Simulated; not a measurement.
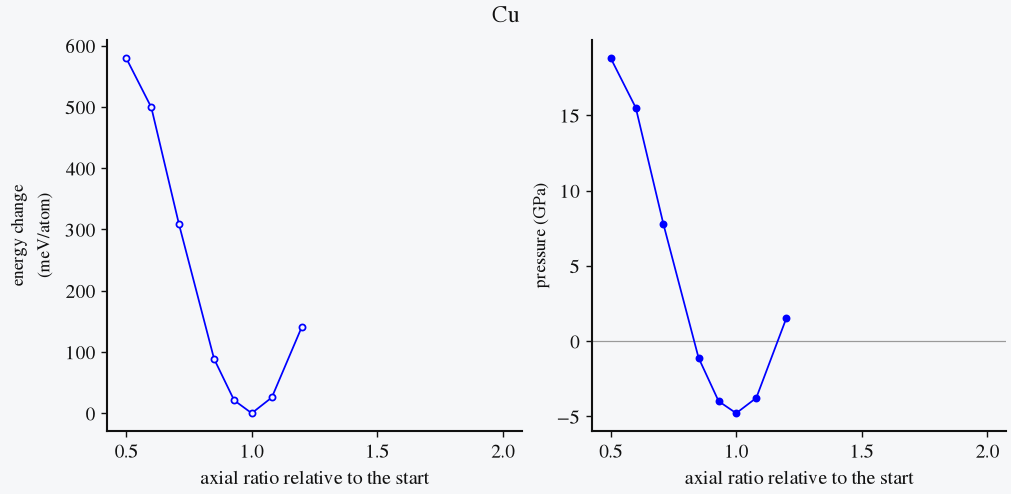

The figure shows the energy change and pressure against relative axial ratio for Cu, space group Fm-3m (No. 225).

The given structure:
```
CELL_PARAMETERS angstrom
0.00000 1.80750 1.80750
1.80750 0.00000 1.80750
1.80750 1.80750 0.00000
ATOMIC_POSITIONS crystal
Cu 0.00000 0.00000 0.00000
```

Calculation: deformation of a crystal at fixed volume, lengths along the axis scaled against those across it, fractional coordinates fixed, by plane-wave density functional theory with PAW datasets, free energies less that of the undisturbed cell, pressure positive in compression; scalar-relativistic. Level: r2SCAN, no spin polarisation.

- wave cutoff: 500 eV
- k mesh: 24×24×24
- occupations: Gaussian
- smearing width: 0.15 eV
- k shift: (0, 0, 0) (mesh steps)
- start: as given
- path: trigonal
- axis direction: (0.5774, 0.5774, 0.5774) (Cartesian unit vector)

The points at relative axial ratio 1.41, 1.70 and 2.00 are left out of the plot. What values does the calculation give there?

| axial ratio relative to the start | energy change (meV/atom) | pressure (GPa) |
| --- | --- | --- |
| 1.41 | 512 | 20 |
| 1.70 | 1208 | 57 |
| 2.00 | 2236 | 104 |

Limits of the calculation: reference crystal is not relaxed.

Cost: 10 of the runs behind this (r2SCAN single point) took 17 to 80 s of wall time each (median 58 s), on one thread of Intel Xeon at 2.5 GHz (Skylake/Cascade Lake). Launch command: `dft run input.yaml --threads 1 --pin off --max-ram 2560MiB --backend cpu --events-out ev --progress --plain --runs-dir out`. The hosts were shared, so the times are rough. The program was a development build.
